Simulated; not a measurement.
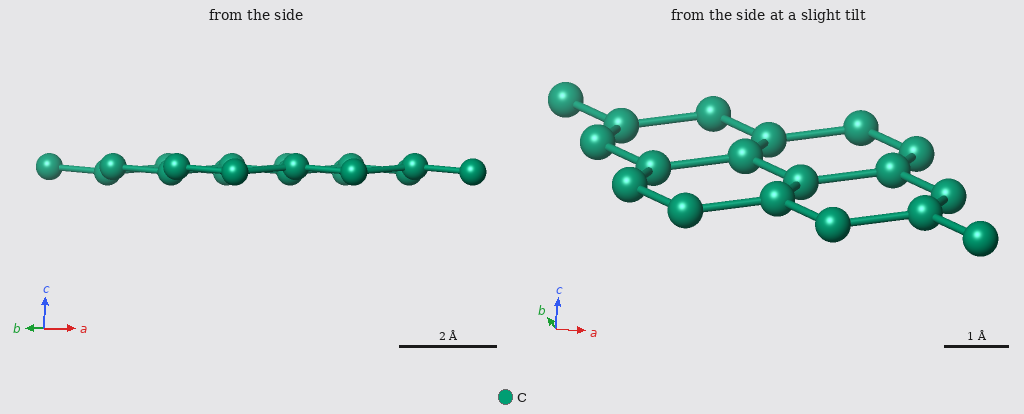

A ball-and-stick picture of a periodic sheet, seen from the side and from the side at a slight tilt. The surface normal points up in side views; the vacuum is left out. 3×3 cells are drawn in the plane, with atoms at the edges repeated.

The cell holds 2 C.

Question: What is the thickness of the slab?

Answer: About 0.1 Å from the lowest to the highest atom.

Question: How are the atoms bonded?

Answer: C is linked to three C in a distorted trigonal planar arrangement at about 1.4 Å. The contacts within bonding distance build C layers parallel to the surface.

The model was built from a structure listed in the Materials Project. The cell was then strained or its atoms displaced on purpose. A calculation with the program used it as input.

At this level of theory the run's own cell isn't at rest (stretched, at -5 GPa and forces up to 3.3 eV/Å), so its distances can differ from those at equilibrium, the more so the softer the solid.

The PBEsol single point behind this (2 atoms in its input) took 37 s of wall time on one thread (processor not recorded). The command was `dft run input.yaml --threads 1 --pin off --max-ram 1331MiB --backend cpu --events-out ev --progress --plain --runs-dir out`. The program was a development build.
